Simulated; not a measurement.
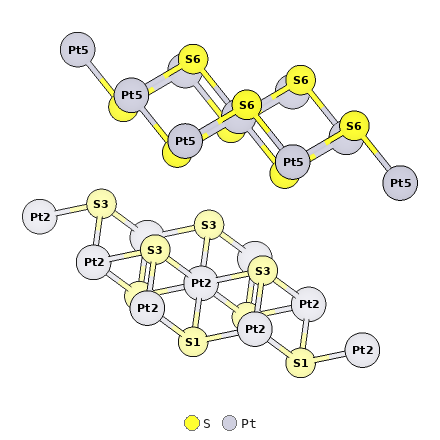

The system is a bilayer of two PtS₂ sheets (1T type), the upper one turned by 180 degrees about the normal (6 atoms in the cell); the picture shows the structure at the first grid point; the lower layer is drawn fainter. The upper layer of a bilayer is slid over the lower one; relaxed at each slide: nothing; the origin of the map has S4 above S3; the distance between the facing planes is held at 3.44 Å. Places are given modulo a cell vector. The map is drawn in real space over the plane of the slide. The grid has 6 × 6 points; 7 points were computed and 29 follow by symmetry. All energies are given in mJ/m² relative to the lowest grid point. At a held distance the lowest stacking need not be the one that binds best once the distance relaxes. Computed with DFT PBE+D3(BJ), scalar-relativistic, plane waves, PAW. Settings: cutoff 420 eV, k-mesh 9×9×1, gaussian smearing 0.05 eV, no spin polarisation.

Its coordinates:

```xyz
6
Lattice="3.5415 0.0000 0.0000 -1.7708 3.0671 0.0000 0.0000 0.0000 22.4671" Properties=species:S:1:pos:R:3 pbc="T T T"
S     1.7708    1.0224    4.5000
Pt    0.0000    0.0000    5.7418
S     0.0000    2.0447    6.9835
S     0.0000    2.0447   10.4235
Pt    1.7708    3.0671   11.6653
S     1.7708    1.0224   12.9071
```

Range: slide of the upper layer along the first cell vector from 0.000 to 0.833; slide of the upper layer along the second cell vector from 0.000 to 0.833.

Predict the map.

The lowest grid point is at (2/6, 4/6) of the cell vectors; the map holds 2 wells of about this depth. The highest grid point, (0/6, 0/6) of the cell vectors, lies 87 mJ/m² above the lowest. On the interpolated surface the easiest way out of the lowest well to a well of about the same depth near (4/6, 2/6) of the cell vectors passes a barrier of about 7.4 mJ/m². Facing atoms of the upper layer at the lowest point: S above S of a deeper plane, the Pt behind them above S; at the highest: S above S, the Pt behind them above Pt.

```csv
"second ↓, first →",0/6,1/6,2/6,3/6,4/6,5/6
5/6,65,35,8,8,35,65
4/6,26,8,0,8,26,35
3/6,7,8,8,7,8,8
2/6,26,35,26,8,0,8
1/6,65,65,35,8,8,35
0/6,87,65,26,7,26,65
```

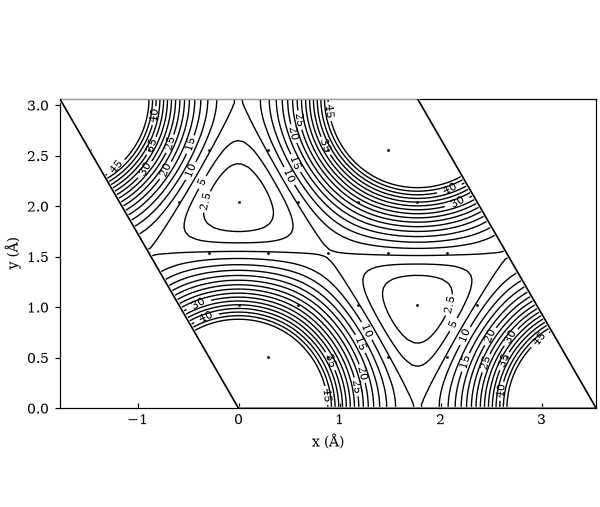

Drawn: contour lines labelled in mJ/m² (none above 45), dots at the grid points, the outline of one cell of the plane. Between grid points the surface is interpolated.

Time for the 7 points that were run: 6.2 min on 1 thread of Arm Neoverse N1, on a shared host.

PAW datasets: the set soft_1.
